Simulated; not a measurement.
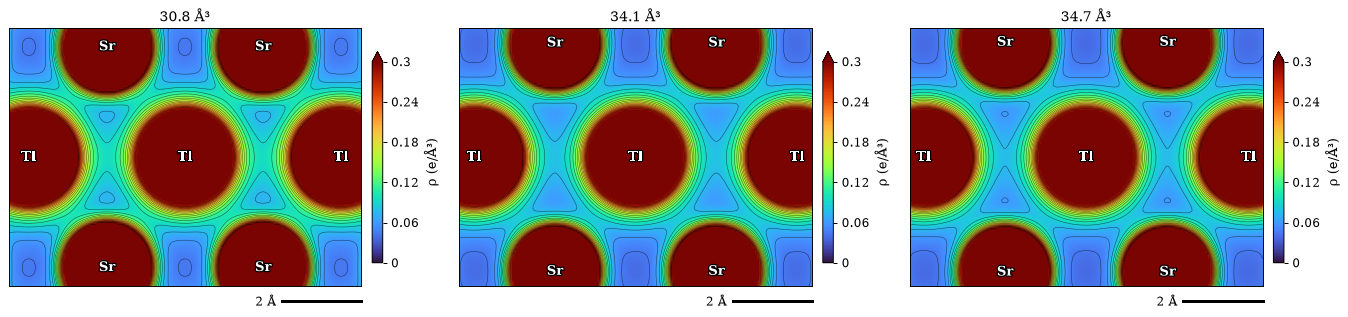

SrTl. The valence pseudo-density of cells scaled evenly to different volumes (given per atom above each panel), on the (101) plane of each (indices in the axes of the cell below), at one length scale and on one colour scale.

The calculation used Kohn-Sham DFT of a periodic cell, PBE, built-in PAW.

In a PAW calculation such maps are meaningful between the atoms, not at the nuclei.

The largest cell:

```yaml
crystal:
  lattice:
    - [4.11108, 0.00000, 0.00000]
    - [0.00000, 4.11108, 0.00000]
    - [0.00000, 0.00000, 4.11108]
  atoms:
    - { symbol: Tl, position: [0.50000, 0.50000, 0.50000] }
    - { symbol: Sr, position: [0.00000, 0.00000, 0.00000] }
```

| volume (Å³/atom) | Sr–Tl contact in the plane (Å) | ρ at its midpoint (e/Å³) | pressure (GPa) | 
| --- | --- | --- | --- |
| 30.81 | 3.421 | 0.109 | 3.8 | 
| 32.77 | 3.492 | ? | ? | 
| 34.09 | 3.538 | 0.092 | 0.3 | 
| 34.74 | 3.560 | 0.089 | −0.2 | 

> Estimate the missing row, and compare with the calculation.

Over the known rows ln ρ falls by 1.46 per Å of Sr–Tl distance (a least-squares line), which gives 0.098 e/Å³ at 3.492 Å; the calculation gives 0.098 e/Å³. For the pressure, a straight line in volume between the neighbouring rows gives 1.7 GPa; the calculation gives 1.5.

Cost: 4 timed runs behind this (PBE single point; inputs of 2 atoms) took 0.42 to 0.46 s of wall time each, on 2 threads of AMD EPYC 9R45 (Zen 5). Launch command: `dft run input.yaml --threads 2 --pin off --max-ram 5120MiB --backend cpu --events-out ev --progress --plain --runs-dir out`. The hosts were shared with other jobs. The program was a development build.
